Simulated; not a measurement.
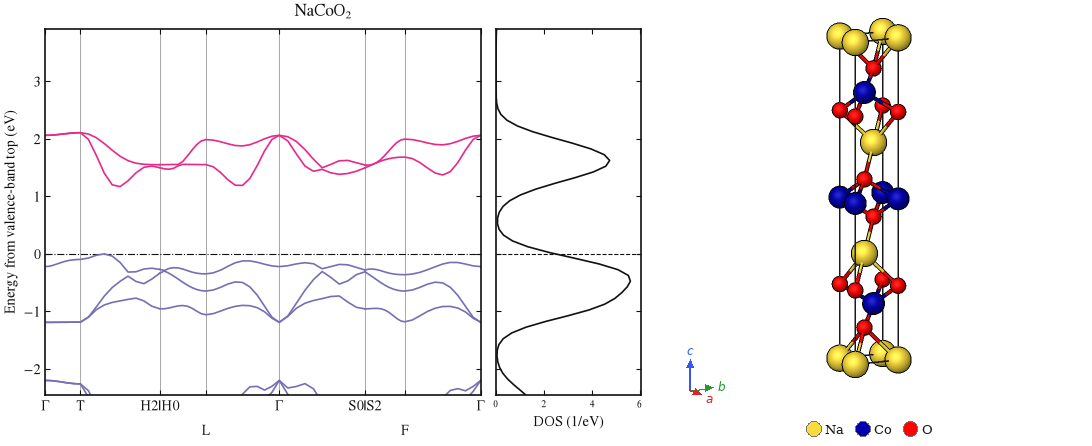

Band structure and density of states, beside the structure. Energies are counted from the top of the valence band. The DOS curve is built from the levels of the k mesh with Gaussians 0.55 eV wide, which also blur the band edges; ripples of that width can come from the mesh.

The material is NaCoO₂, space group R-3m, 4 atoms in the primitive cell, relaxed with r2SCAN; a = 2.882 Å, c = 15.481 Å (hexagonal axes).

Method: PBE, built-in PAW set, no spin polarisation, no spin-orbit coupling, 10×10×10 k mesh, 420 eV cutoff, Fermi-Dirac smearing of 0.02 eV.

**Is there a gap? Give its size, its kind and where the band edges lie.**

The material is gapped. The gap along this path is 1.17 eV and indirect, from the valence-band top between T and H2 to the conduction-band bottom between T and H2; the smallest direct gap is 1.24 eV, between T and H2. Points of the k mesh off the path narrow it to 1.03 eV. At T the top valence band lies only 0.10 eV lower.

**Where is the tallest peak of the filled states in the window?**

Within the window shown, the tallest peak of the filled states lies 0.5 eV under the valence-band top, at about 5.6 states per eV and cell.

**How much do the top valence band and the lowest conduction band disperse along the path?**

The top valence band spans 0.4 eV and the lowest conduction band 0.9 eV.

LDA, GGA and most meta-GGA functionals understate gaps. The cell is at 6 GPa in this functional. In reduced coordinates of the cell that was run, L is (0.5, 0, 0) and F is (0.5, 0.5, 0).

The PBE band structure behind this (4 atoms in its input) took 4.5 s (wall time) on 2 threads of Arm Neoverse V1. Command: `dft run input.yaml --threads 2 --pin off --max-ram 2211MiB --backend cpu --events-out ev --progress --plain --runs-dir out`. The host was shared, and the program was a development build.
